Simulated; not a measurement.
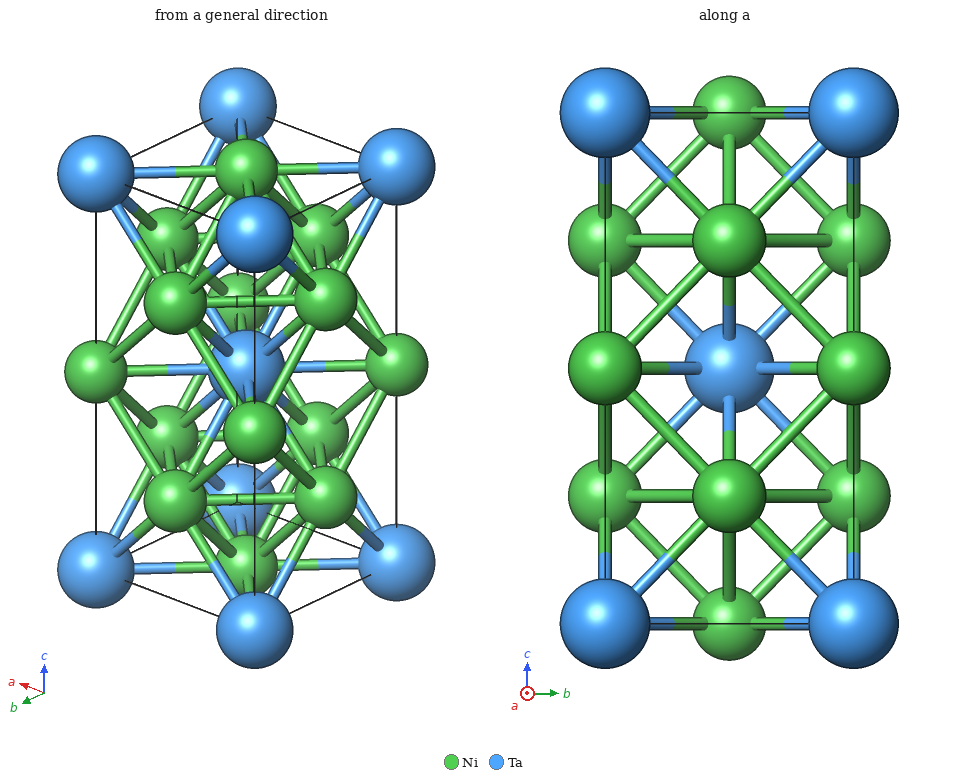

Drawn in the ball-and-stick manner and seen from a general direction and along the a axis. The conventional unit cell is drawn as a box.

A stick is drawn for Ni–Ni up to 2.87 Å, Ni–Ta up to 2.91 Å (cut-off distances).

Read off the composition.

Answer. TaNi$_{3}$. The cell holds 2 Ta, 6 Ni, counting shared atoms by their share.

Which of the Bravais lattices applies?

Answer. Body-centred tetragonal.

What is the Hermann-Mauguin symbol of the space group?

Answer. I4/mmm (No. 139), with Ni on 4d, Ta on 2a and Ni on 2b.

Describe the environment of the Ta atoms.

Answer. Each Ta has twelve Ni in a cuboctahedral arrangement. Some metal-metal contacts may not be counted.

What extended units do the bonds make?

Answer. The bonds build a three-dimensional framework.

The cell started as a structure as deposited in the Crystallography Open Database. Earlier steps of the study may have refined or changed the cell and positions. It went into a calculation with the program.

At this level of theory the cell isn't at rest (stretched, at -5 GPa), so its distances can differ from those at equilibrium, the more so the softer the solid.

Cost: the run behind this (4 atoms in its input) took 73 s on 2 threads of Arm Neoverse V2, with a peak memory of 0.81 GiB. Launch command: `dft run input.yaml --threads 2 --pin off --max-ram 5120MiB --backend cpu --events-out ev --progress --plain --runs-dir out`. The host was shared, and the program was a development build.
